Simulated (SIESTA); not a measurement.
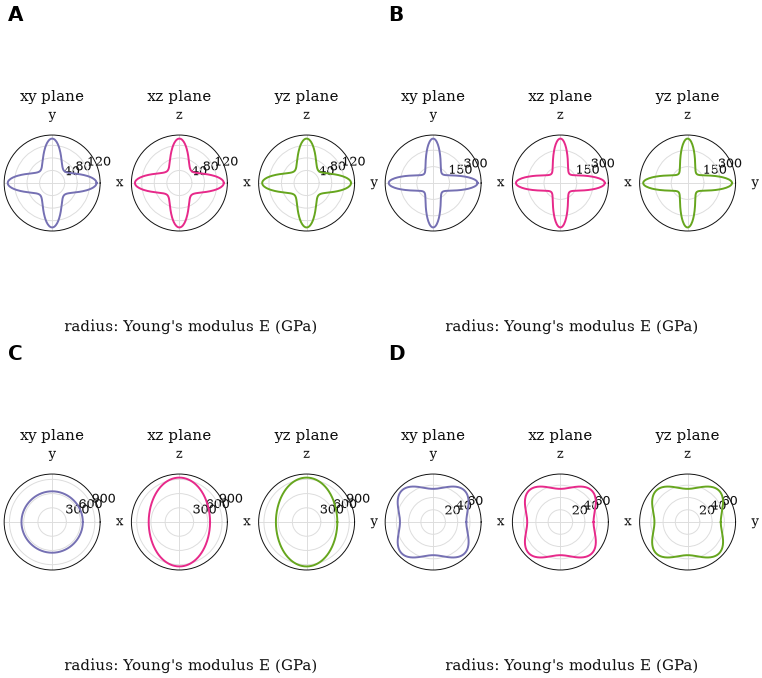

Each panel shows the Young's modulus as a function of direction in the xy, xz and yz planes for one of these solids: GaSb, F-43m (No. 216), 28.7 Å³/atom; HfB, Fm-3m (No. 225), 13.8 Å³/atom; SnTe, Fm-3m (No. 225), 31.5 Å³/atom; WC, P-6m2 (No. 187), 10.4 Å³/atom.

Method: DFT in numerical atomic orbitals with pseudopotentials, no spin polarisation; elastic constants in Voigt order on the axes of the given cell (SIESTA 5.4.2). Level: PBEsol.

**Match the panels to the solids.**

A is SnTe (E along x, y, z: 142, 142, 142 GPa); B is HfB (E along x, y, z: 407, 407, 407 GPa); C is WC (E along x, y, z: 647, 648, 937 GPa); D is GaSb (E along x, y, z: 54.1, 54.1, 54.1 GPa).

For GaSb, limits of the calculation: mulliken charges of long orbitals.

For HfB, limits of the calculation: mulliken charges of long orbitals; short basis over semicore shells.

For SnTe, limits of the calculation: mulliken charges of long orbitals.

For WC, limits of the calculation: mulliken charges of long orbitals; short basis over semicore shells.

Wall times with 2 atoms in the input: PBEsol relaxation (11 runs), 25 to 26 s each; PBEsol elastic-constant run (4 runs), 5 to 17 min each. They ran on one thread of Intel Xeon 6975P-C (Granite Rapids) or Intel Xeon Platinum 8488C (Sapphire Rapids). This isn't a like-for-like benchmark. The hosts were shared, so the times are rough.
